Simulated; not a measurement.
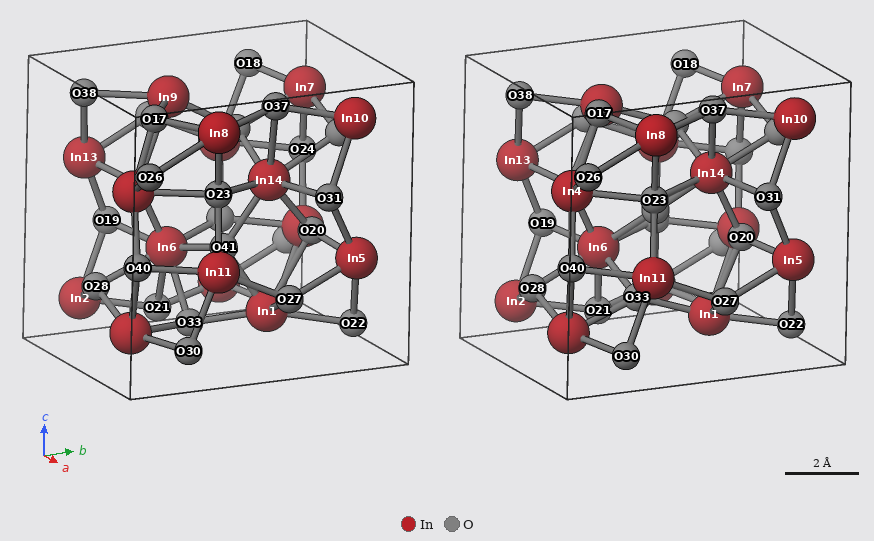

Two geometries of a defect cell of composition In₁₆O₂₅ (cell charge −2), drawn at one scale. One is the start of a relaxation, the other its converged end. A ball-and-stick model of the cell of the calculation (origin shifted), seen slightly off an axis.

These are results of DFT PBE, scalar-relativistic, plane waves, PAW, not measurements. Set-up: plane-wave cutoff 420 eV; k-point mesh 2 × 2 × 2; occupations gaussian; smearing width 0.02 eV; mesh shifted by (0.5, 0.5, 0.5); no spin polarisation; atoms relaxed in a fixed cell; force threshold 0.03 eV/Å; at most 40 steps.

> Which of the two is the end point?

The left one is the relaxed one. Atoms near the defect were shaken at random by about 0.05 Å in each direction, so part of the fall in energy undoes that. Over 9 accepted moves (10 points after the start) the energy falls by 1.774 eV per cell of the calculation. Largest force component: 2.4 eV/Å at the start, 0.023 eV/Å at the end. 1 step only repeated the SCF at the same geometry. An O atom moves most: 1.20 Å roughly along [1 0 −1]. By element the largest moves are O 1.20 Å, In 0.31 Å. The cell doesn't change. Near-neighbour distances that change, for instance: In–O 3.748 → 2.291 Å, In–O 2.311 → 3.502 Å, In–O 3.259 → 2.218 Å, In–O 3.242 → 2.222 Å. New near contacts form, among them: In–O (3.24 → 2.22 Å), In–O (3.26 → 2.22 Å), In–O (3.75 → 2.29 Å). Near contacts open, among them: In–O (2.31 → 3.50 Å). Among the angles between lasting bonds that change: In–O–In 179.2° → 121.4°, O–In–O 84.2° → 115.7°, O–In–O 98.9° → 126.7°. Cost: 3.7 min on 8 threads of Arm Neoverse V1, on a shared host, peak memory 2.5 GiB.

Limits of the set-up: the periodic images lie only 8.1 Å apart, so the values are limited by the cell's size; the cell is charged, on a uniform background, and energies carry no finite-size correction.
